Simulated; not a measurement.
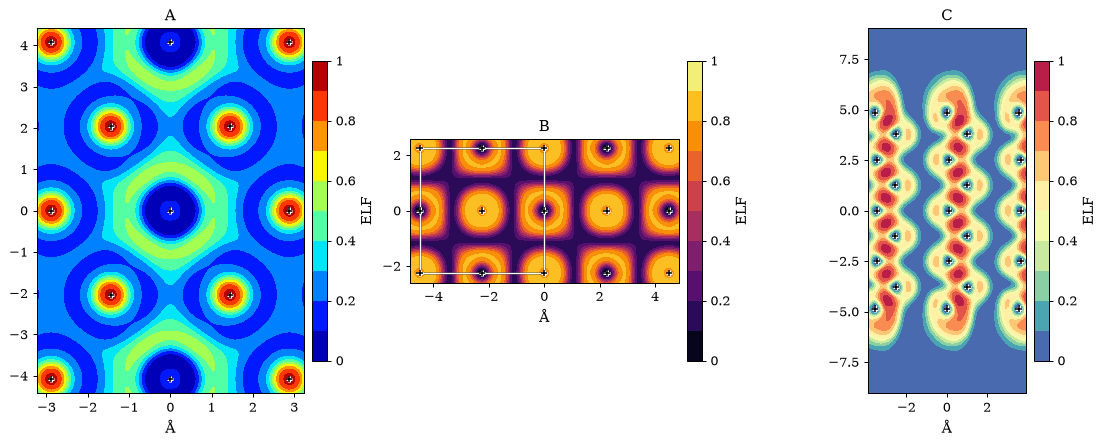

The ELF of 3 systems, each on a plane through atoms (crosses mark nuclei in the plane).

The calculation used DFT PBEsol, scalar-relativistic, plane waves, PAW.

System 1: AlCu$_{3}$, the (101) plane of the conventional cell. Space group Fm-3m; a cell that goes back to a database of computed crystals (as listed there, or changed since), not necessarily the ambient phase; computed without spin polarisation.

System 2: C (slab), the (100) plane of the calculation cell, a cut from vacuum to vacuum. 

```cif
data_structure
_symmetry_space_group_name_H-M 'P 1'
_symmetry_Int_Tables_number 1
_cell_length_a 2.5129
_cell_length_b 3.5538
_cell_length_c 25.0517
_cell_angle_alpha 90.000
_cell_angle_beta 90.000
_cell_angle_gamma 90.000
_cell_volume 223.72
loop_
_atom_site_label
_atom_site_type_symbol
_atom_site_fract_x
_atom_site_fract_y
_atom_site_fract_z
_atom_site_occupancy
C1 C 0.50000 0.02948 0.30625 1
C2 C 0.00000 0.22052 0.30625 1
C3 C 0.00000 0.50974 0.34839 1
C4 C 0.50000 0.74026 0.34839 1
C5 C 0.50000 0.00082 0.39979 1
C6 C 0.00000 0.24918 0.39979 1
C7 C 0.00000 0.50041 0.44977 1
C8 C 0.50000 0.74959 0.44977 1
C9 C 0.50000 0.00018 0.50000 1
C10 C 0.00000 0.24982 0.50000 1
C11 C 0.00000 0.50041 0.55023 1
C12 C 0.50000 0.74959 0.55023 1
C13 C 0.50000 0.00082 0.60021 1
C14 C 0.00000 0.24918 0.60021 1
C15 C 0.00000 0.50974 0.65161 1
C16 C 0.50000 0.74026 0.65161 1
C17 C 0.50000 0.02948 0.69375 1
C18 C 0.00000 0.22052 0.69375 1
```

System 3: HfN, the (010) plane of the conventional cell. Space group Fm-3m; computed without spin polarisation.

```yaml
crystal:
  lattice:
    - [4.50155, 0.00000, 0.00000]
    - [0.00000, 4.50155, 0.00000]
    - [0.00000, 0.00000, 4.50155]
  atoms:
    - { symbol: Hf, position: [0.00000, 0.00000, 0.00000] }
    - { symbol: Hf, position: [0.50000, 0.50000, 0.00000] }
    - { symbol: Hf, position: [0.50000, 0.00000, 0.50000] }
    - { symbol: Hf, position: [0.00000, 0.50000, 0.50000] }
    - { symbol: N, position: [0.50000, 0.00000, 0.00000] }
    - { symbol: N, position: [0.00000, 0.50000, 0.00000] }
    - { symbol: N, position: [0.00000, 0.00000, 0.50000] }
    - { symbol: N, position: [0.50000, 0.50000, 0.50000] }
```

### Which map belongs to which system?

Panel A is system 1, AlCu$_{3}$: the plane holds Al and Cu. Al–Cu (2.50 Å): the ELF is about 0.40 at the midpoint. Panel B is system 3, HfN: the plane holds Hf and N. Hf–N (2.25 Å): the ELF peaks at about 0.80 in the valence shell of N, 0.6 Å from its nucleus, and drops to about 0.15 between the two atoms; no localised pair shows between them. Panel C is system 2, C: the plane holds C. C–C (1.47 Å): the ELF peaks at about 0.95 between the atoms.

Wall-clock times: PBEsol cell relaxation (2 runs, 2 to 4 atoms), 10 to 35 s each on 1 to 2 threads; PBEsol relaxation (18 atoms), 49 s on 2 threads. They ran on various AMD EPYC and Intel Xeon processors. Launch command of the longest: `dft run input.yaml --threads 2 --pin off --max-ram 5120MiB --backend cpu --events-out ev --progress --plain --runs-dir out`. This isn't a like-for-like benchmark. The hosts were shared, so the times are rough. The program was a development build.
